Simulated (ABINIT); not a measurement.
## Phonon bands calculation, with input and output: YAu (part 3 of 4)

YAu (Pm-3m, 2 atoms in the cell); Kohn-Sham DFT of a periodic cell, LDA, HGH LDA, no spin polarisation (ABINIT 10.8.3); cutoff 380.96 eV, 8×8×8 k-mesh, cold smearing of 0.2 eV. The structure derives from an entry of the Crystallography Open Database.

Geometry of the input (Å; fractional positions):
```
3.5590  0.0000  0.0000
0.0000  3.5590  0.0000
0.0000  0.0000  3.5590
Au 0.0000  0.0000  0.0000
Y  0.5000  0.5000  0.5000
```

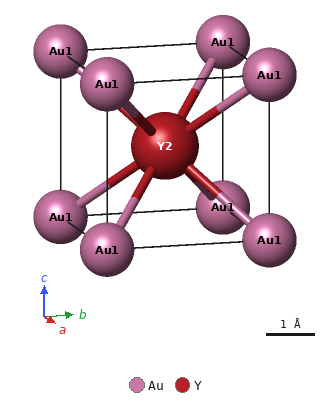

Fig. 1: The input geometry (ball-and-stick view of the cell of the calculation, seen slightly off an axis; atoms are numbered from 1 in the order of the input). An atom can appear more than once, as a periodic image.

### Output, continued
```
 At SCF step    8       vres2   =  5.00E-12 < tolvrs=  1.00E-10 =>converged.
================================================================================

 ----iterations are completed or convergence reached----

 Mean square residual over all n,k,spin=   71.690E-17; max=  30.712E-15

 2DEtotal=    0.1111378428E+01 Ha. Also 2DEtotal=    0.302421476703E+02 eV
    (2DErelax=   -6.6372167922E+01 Ha. 2DEnonrelax=    6.7483546351E+01 Ha)
    (  non-var. 2DEtotal :    1.1113784739E+00 Ha)

================================================================================

 ---- first-order wavefunction calculations are completed ----

 ==> Compute Derivative Database <==

  Dynamical matrix, in cartesian coordinates,
   if specified in the inputs, asr has been imposed
     j1       j2             matrix element
  dir pert dir pert     real part    imaginary part

   1    1   1    1        -0.0068673126         0.0000000000

   2    1   2    1         0.0327691688         0.0000000000

   3    1   3    1         0.0327691688         0.0000000000

   1    2   1    2         0.0698464339         0.0000000000

   2    2   2    2         0.0245701761         0.0000000000

   3    2   3    2         0.0245701761         0.0000000000

  Phonon wavevector (reduced coordinates) :  0.50000  0.00000  0.00000
 Phonon energies in Hartree :
  -1.382984E-04  3.021040E-04  3.021040E-04  3.893668E-04  3.893668E-04
   6.564882E-04
 Phonon frequencies in cm-1    :
  -3.035299E+01  6.630416E+01  6.630416E+01  8.545613E+01  8.545613E+01
   1.440825E+02

================================================================================
== DATASET  4 ==================================================================

--- !DatasetInfo
iteration_state: {dtset: 4, }
dimensions: {natom: 2, nkpt: 512, mband: 10, nsppol: 1, nspinor: 1, nspden: 1, mpw: 772, }
cutoff_energies: {ecut:  14.0, pawecutdg:  -1.0, }
electrons: {nelect:   4.00000000E+00, charge:   0.00000000E+00, occopt:   4.00000000E+00, tsmear:   7.34986000E-03, }
meta: {optdriver: 1, rfphon: 1, }
...

 mkfilename : getwfk/=0, take file _WFK from output of DATASET   1.

 Exchange-correlation functional for the present dataset will be:
  LDA: Perdew-Wang 92 LSD fit to Ceperley-Alder data - ixc=7
  J.P.Perdew and Y.Wang, PRB 45, 13244 (1992)

 Real(R)+Recip(G) space primitive vectors, cartesian coordinates (Bohr,Bohr^-1):
 R(1)=  6.7255353  0.0000000  0.0000000  G(1)=  0.1486870  0.0000000  0.0000000
 R(2)=  0.0000000  6.7255353  0.0000000  G(2)=  0.0000000  0.1486870  0.0000000
 R(3)=  0.0000000  0.0000000  6.7255353  G(3)=  0.0000000  0.0000000  0.1486870
 Unit cell volume ucvol=  3.0421496E+02 bohr^3
 Angles (23,13,12)=  9.00000000E+01  9.00000000E+01  9.00000000E+01 degrees
 setup1 : take into account q-point for computing boxcut.

 getcut: wavevector=  0.5000  0.5000  0.0000  ngfft=  24  24  24
         ecut(hartree)=     14.000   => boxcut(ratio)=   2.03227
--------------------------------------------------------------------------------

 ==>  initialize data related to q vector <==

 The list of irreducible perturbations for this q vector is:
    1)    idir= 1    ipert=   1
    2)    idir= 3    ipert=   1
    3)    idir= 1    ipert=   2
    4)    idir= 3    ipert=   2

================================================================================

 The perturbation idir=   2  ipert=   1 is
 symmetric of a previously calculated perturbation.
 So, its SCF calculation is not needed.

 The perturbation idir=   2  ipert=   2 is
 symmetric of a previously calculated perturbation.
 So, its SCF calculation is not needed.

--------------------------------------------------------------------------------
 Perturbation wavevector (in red.coord.)   0.500000  0.500000  0.000000
 Perturbation : displacement of atom   1   along direction   1
 Found     2 symmetries that leave the perturbation invariant.
 symkpt : the number of k-points, thanks to the symmetries,
 is reduced to   320 .

--------------------------------------------------------------------------------

--------------------------------------------------------------------------------

 dfpt_looppert : total number of electrons, from k and k+q
  fully or partially occupied states are    4.000000E+00 and    4.000000E+00.
 Initialisation of the first-order wave-functions :
  ireadwf=   0

--- !BeginCycle
iteration_state: {dtset: 4, }
solver: {iscf: 7, nstep: 80, nline: 4, wfoptalg: 0, }
tolerances: {tolvrs: 1.00E-10, }
...

     iter   2DEtotal(Ha)        deltaE(Ha) residm    vres2
-ETOT  1   7.8759996113870     -1.040E+00 3.198E-01 1.483E+04
 ETOT  2 -0.44661499133258     -8.323E+00 2.979E-02 4.374E+02
 ETOT  3 -0.69680890757253     -2.502E-01 1.013E-02 2.946E-01
 ETOT  4 -0.69693471958773     -1.258E-04 1.927E-04 7.203E-04
 ETOT  5 -0.69693515009224     -4.305E-07 1.193E-05 1.486E-05
 ETOT  6 -0.69693516012388     -1.003E-08 1.915E-06 1.202E-07
 ETOT  7 -0.69693516019628     -7.240E-11 1.166E-07 2.981E-09
 ETOT  8 -0.69693516019793     -1.643E-12 2.438E-08 3.856E-11

 At SCF step    8       vres2   =  3.86E-11 < tolvrs=  1.00E-10 =>converged.
================================================================================

 ----iterations are completed or convergence reached----

 Mean square residual over all n,k,spin=   39.628E-12; max=  24.376E-09

 2DEtotal=   -0.6969351602E+00 Ha. Also 2DEtotal=   -0.189645718326E+02 eV
    (2DErelax=   -9.6132043831E+00 Ha. 2DEnonrelax=    8.9162692229E+00 Ha)
    (  non-var. 2DEtotal :   -6.9693510585E-01 Ha)

--------------------------------------------------------------------------------
 Perturbation wavevector (in red.coord.)   0.500000  0.500000  0.000000
 Perturbation : displacement of atom   1   along direction   3
 Found     2 symmetries that leave the perturbation invariant.
 symkpt : the number of k-points, thanks to the symmetries,
 is reduced to   288 .

--------------------------------------------------------------------------------

--------------------------------------------------------------------------------

 dfpt_looppert : total number of electrons, from k and k+q
  fully or partially occupied states are    4.000000E+00 and    4.000000E+00.
 Initialisation of the first-order wave-functions :
  ireadwf=   0

--- !BeginCycle
iteration_state: {dtset: 4, }
solver: {iscf: 7, nstep: 80, nline: 4, wfoptalg: 0, }
tolerances: {tolvrs: 1.00E-10, }
...

     iter   2DEtotal(Ha)        deltaE(Ha) residm    vres2
-ETOT  1   1.8373031452582     -5.885E+00 4.570E-02 1.344E+02
 ETOT  2   1.7952835294060     -4.202E-02 2.223E-03 8.547E+00
 ETOT  3   1.7910195630326     -4.264E-03 5.695E-04 1.125E-01
 ETOT  4   1.7909335285951     -8.603E-05 5.745E-05 8.243E-04
 ETOT  5   1.7909327625066     -7.661E-07 5.070E-07 5.433E-06
 ETOT  6   1.7909327581838     -4.323E-09 6.319E-08 1.812E-08
 ETOT  7   1.7909327581738     -9.980E-12 1.294E-09 2.346E-10
 ETOT  8   1.7909327581736     -1.847E-13 1.988E-10 8.938E-12

 At SCF step    8       vres2   =  8.94E-12 < tolvrs=  1.00E-10 =>converged.
================================================================================

 ----iterations are completed or convergence reached----

 Mean square residual over all n,k,spin=   36.417E-14; max=  19.882E-11

 2DEtotal=    0.1790932758E+01 Ha. Also 2DEtotal=    0.487337630232E+02 eV
    (2DErelax=   -5.9313250268E+00 Ha. 2DEnonrelax=    7.7222577850E+00 Ha)
    (  non-var. 2DEtotal :    1.7909327640E+00 Ha)

--------------------------------------------------------------------------------
 Perturbation wavevector (in red.coord.)   0.500000  0.500000  0.000000
 Perturbation : displacement of atom   2   along direction   1
 Found     2 symmetries that leave the perturbation invariant.
 symkpt : the number of k-points, thanks to the symmetries,
 is reduced to   320 .

--------------------------------------------------------------------------------

--------------------------------------------------------------------------------

 dfpt_looppert : total number of electrons, from k and k+q
  fully or partially occupied states are    4.000000E+00 and    4.000000E+00.
 Initialisation of the first-order wave-functions :
  ireadwf=   0

--- !BeginCycle
iteration_state: {dtset: 4, }
solver: {iscf: 7, nstep: 80, nline: 4, wfoptalg: 0, }
tolerances: {tolvrs: 1.00E-10, }
...

     iter   2DEtotal(Ha)        deltaE(Ha) residm    vres2
-ETOT  1   20.507465272550     -5.704E+01 2.018E+00 3.112E+04
 ETOT  2   3.0124797341259     -1.749E+01 1.123E-01 8.986E+02
 ETOT  3   2.4927887856122     -5.197E-01 2.013E-02 4.842E-01
 ETOT  4   2.4925495776923     -2.392E-04 5.025E-04 8.403E-03
 ETOT  5   2.4925441714255     -5.406E-06 9.994E-05 1.083E-04
 ETOT  6   2.4925440932206     -7.820E-08 4.814E-06 9.724E-07
 ETOT  7   2.4925440924125     -8.081E-10 1.017E-06 1.483E-08
 ETOT  8   2.4925440924030     -9.493E-12 4.972E-08 1.890E-10
 ETOT  9   2.4925440924030     -5.684E-14 1.074E-08 2.038E-11

 At SCF step    9       vres2   =  2.04E-11 < tolvrs=  1.00E-10 =>converged.
================================================================================

 ----iterations are completed or convergence reached----

 Mean square residual over all n,k,spin=   16.841E-12; max=  10.740E-09

 2DEtotal=    0.2492544092E+01 Ha. Also 2DEtotal=    0.678255800335E+02 eV
    (2DErelax=   -7.5054824541E+01 Ha. 2DEnonrelax=    7.7547368633E+01 Ha)
    (  non-var. 2DEtotal :    2.4925440905E+00 Ha)

--------------------------------------------------------------------------------
 Perturbation wavevector (in red.coord.)   0.500000  0.500000  0.000000
 Perturbation : displacement of atom   2   along direction   3
 Found     2 symmetries that leave the perturbation invariant.
 symkpt : the number of k-points, thanks to the symmetries,
 is reduced to   288 .

--------------------------------------------------------------------------------

--------------------------------------------------------------------------------

 dfpt_looppert : total number of electrons, from k and k+q
  fully or partially occupied states are    4.000000E+00 and    4.000000E+00.
 Initialisation of the first-order wave-functions :
  ireadwf=   0

--- !BeginCycle
iteration_state: {dtset: 4, }
solver: {iscf: 7, nstep: 80, nline: 4, wfoptalg: 0, }
tolerances: {tolvrs: 1.00E-10, }
...

     iter   2DEtotal(Ha)        deltaE(Ha) residm    vres2
-ETOT  1  0.62198223452972     -6.618E+01 9.521E-01 1.414E+02
 ETOT  2  0.59409588481812     -2.789E-02 6.506E-03 1.903E+00
 ETOT  3  0.59387188757188     -2.240E-04 1.601E-04 2.868E-02
 ETOT  4  0.59385929711263     -1.259E-05 6.757E-06 9.820E-04
 ETOT  5  0.59385868341437     -6.137E-07 1.914E-07 1.054E-05
 ETOT  6  0.59385867591334     -7.501E-09 6.565E-09 4.199E-08
 ETOT  7  0.59385867588796     -2.538E-11 1.793E-10 1.751E-10
 ETOT  8  0.59385867588784     -1.137E-13 6.443E-12 2.157E-12

 At SCF step    8       vres2   =  2.16E-12 < tolvrs=  1.00E-10 =>converged.
================================================================================

 ----iterations are completed or convergence reached----

 Mean square residual over all n,k,spin=   87.638E-16; max=  64.430E-13

 2DEtotal=    0.5938586759E+00 Ha. Also 2DEtotal=    0.161597178051E+02 eV
    (2DErelax=   -6.6207407016E+01 Ha. 2DEnonrelax=    6.6801265692E+01 Ha)
    (  non-var. 2DEtotal :    5.9385868112E-01 Ha)

================================================================================

 ---- first-order wavefunction calculations are completed ----

 ==> Compute Derivative Database <==

  Dynamical matrix, in cartesian coordinates,
   if specified in the inputs, asr has been imposed
     j1       j2             matrix element
  dir pert dir pert     real part    imaginary part

   1    1   1    1        -0.0154077290         0.0000000000
   1    1   2    2         0.0177115394         0.0000000004

   2    1   2    1        -0.0154077290         0.0000000000
   2    1   1    2         0.0177115394         0.0000000004

   3    1   3    1         0.0395936529         0.0000000000

   1    2   2    1         0.0177115394        -0.0000000004
   1    2   1    2         0.0551047629         0.0000000000

   2    2   1    1         0.0177115394        -0.0000000004
   2    2   2    2         0.0551047629         0.0000000000

   3    2   3    2         0.0131289319         0.0000000000

  Phonon wavevector (reduced coordinates) :  0.50000  0.50000  0.00000
 Phonon energies in Hartree :
  -2.377149E-04 -2.377149E-04  2.846227E-04  3.320752E-04  5.946521E-04
   5.946521E-04
 Phonon frequencies in cm-1    :
  -5.217239E+01 -5.217239E+01  6.246745E+01  7.288209E+01  1.305111E+02
   1.305111E+02

================================================================================
== DATASET  5 ==================================================================

--- !DatasetInfo
iteration_state: {dtset: 5, }
dimensions: {natom: 2, nkpt: 512, mband: 10, nsppol: 1, nspinor: 1, nspden: 1, mpw: 772, }
cutoff_energies: {ecut:  14.0, pawecutdg:  -1.0, }
electrons: {nelect:   4.00000000E+00, charge:   0.00000000E+00, occopt:   4.00000000E+00, tsmear:   7.34986000E-03, }
meta: {optdriver: 1, rfphon: 1, }
...

 mkfilename : getwfk/=0, take file _WFK from output of DATASET   1.

 Exchange-correlation functional for the present dataset will be:
  LDA: Perdew-Wang 92 LSD fit to Ceperley-Alder data - ixc=7
  J.P.Perdew and Y.Wang, PRB 45, 13244 (1992)

 Real(R)+Recip(G) space primitive vectors, cartesian coordinates (Bohr,Bohr^-1):
 R(1)=  6.7255353  0.0000000  0.0000000  G(1)=  0.1486870  0.0000000  0.0000000
 R(2)=  0.0000000  6.7255353  0.0000000  G(2)=  0.0000000  0.1486870  0.0000000
 R(3)=  0.0000000  0.0000000  6.7255353  G(3)=  0.0000000  0.0000000  0.1486870
 Unit cell volume ucvol=  3.0421496E+02 bohr^3
 Angles (23,13,12)=  9.00000000E+01  9.00000000E+01  9.00000000E+01 degrees
 setup1 : take into account q-point for computing boxcut.

 getcut: wavevector=  0.5000  0.5000  0.5000  ngfft=  24  24  24
         ecut(hartree)=     14.000   => boxcut(ratio)=   2.03419
--------------------------------------------------------------------------------

 ==>  initialize data related to q vector <==

 The list of irreducible perturbations for this q vector is:
    1)    idir= 1    ipert=   1
    2)    idir= 1    ipert=   2

================================================================================

 The perturbation idir=   2  ipert=   1 is
 symmetric of a previously calculated perturbation.
 So, its SCF calculation is not needed.

 The perturbation idir=   3  ipert=   1 is
 symmetric of a previously calculated perturbation.
 So, its SCF calculation is not needed.

 The perturbation idir=   2  ipert=   2 is
 symmetric of a previously calculated perturbation.
 So, its SCF calculation is not needed.

 The perturbation idir=   3  ipert=   2 is
 symmetric of a previously calculated perturbation.
 So, its SCF calculation is not needed.

--------------------------------------------------------------------------------
 Perturbation wavevector (in red.coord.)   0.500000  0.500000  0.500000
 Perturbation : displacement of atom   1   along direction   1
 Found     2 symmetries that leave the perturbation invariant.
 symkpt : the number of k-points, thanks to the symmetries,
 is reduced to   288 .

--------------------------------------------------------------------------------

--------------------------------------------------------------------------------

 dfpt_looppert : total number of electrons, from k and k+q
  fully or partially occupied states are    4.000000E+00 and    4.000000E+00.
 Initialisation of the first-order wave-functions :
  ireadwf=   0

--- !BeginCycle
iteration_state: {dtset: 5, }
solver: {iscf: 7, nstep: 80, nline: 4, wfoptalg: 0, }
tolerances: {tolvrs: 1.00E-10, }
...

     iter   2DEtotal(Ha)        deltaE(Ha) residm    vres2
-ETOT  1   1.8856213169210     -6.633E+00 8.909E-02 3.682E+03
 ETOT  2 -0.70107631965165     -2.587E+00 8.299E-03 1.663E+02
 ETOT  3 -0.82514380670765     -1.241E-01 7.843E-04 2.642E-01
 ETOT  4 -0.82527153329634     -1.277E-04 8.358E-06 1.583E-03
 ETOT  5 -0.82527242772865     -8.944E-07 2.686E-07 2.072E-05
 ETOT  6 -0.82527244440931     -1.668E-08 1.201E-08 3.186E-07
 ETOT  7 -0.82527244469987     -2.906E-10 2.168E-10 1.530E-09
 ETOT  8 -0.82527244470106     -1.181E-12 1.280E-11 1.524E-11
```

Time and hardware: the ABINIT run behind this took 6.7 min (wall time) on one thread of Intel Xeon Platinum 8488C (Sapphire Rapids). The host was shared, so the time is rough.
